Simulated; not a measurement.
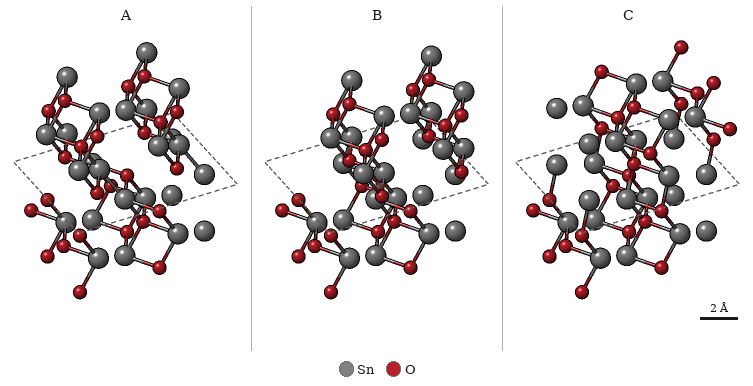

Frames of a one-coordinate scan of solid SnO (Pmmn). A ball-and-stick model of the layers on both sides of the dashed plane, seen obliquely from above.

The calculation used DFT r2SCAN, scalar-relativistic, plane waves, PAW. Set-up: plane-wave cutoff 500 eV; k-point mesh 7 × 9 × 3; occupations gaussian; smearing width 0.03 eV; no spin polarisation. Energies (free energies at the smearing named) are counted from the relaxed crystal.

Question: Which coordinate changes from frame to frame?

Answer: The crystal above a cut along the (0 1 0) plane of the conventional cell (between a plane of O/Sn below and one of O/Sn above, 1.91 Å apart) is slid rigidly by fractions of an in-plane lattice vector 6.23 Å long (a generalised stacking fault). In the frames the slip is 0.30 (A), 0.60 (B), 0.90 (C). One cut stands in each cell, which starts 11.4 Å high; nothing is relaxed, and the dashed outline marks the cut. Their energies are 3275 mJ/m², 7532 mJ/m², 784 mJ/m².

Limits of the set-up: without a dispersion correction the spacing of layers or molecules that only dispersion holds together is unreliable.

Timing: 10 of the runs behind this (r2SCAN single point; inputs of 12 atoms) took 13 to 33 s of wall time each (median 26 s), on 2 threads of AMD EPYC 9R45 (Zen 5). Launch command: `dft run input.yaml --threads 2 --pin off --max-ram 5120MiB --backend cpu --events-out ev --progress --plain --runs-dir out`. The hosts were shared, and the program was a development build.
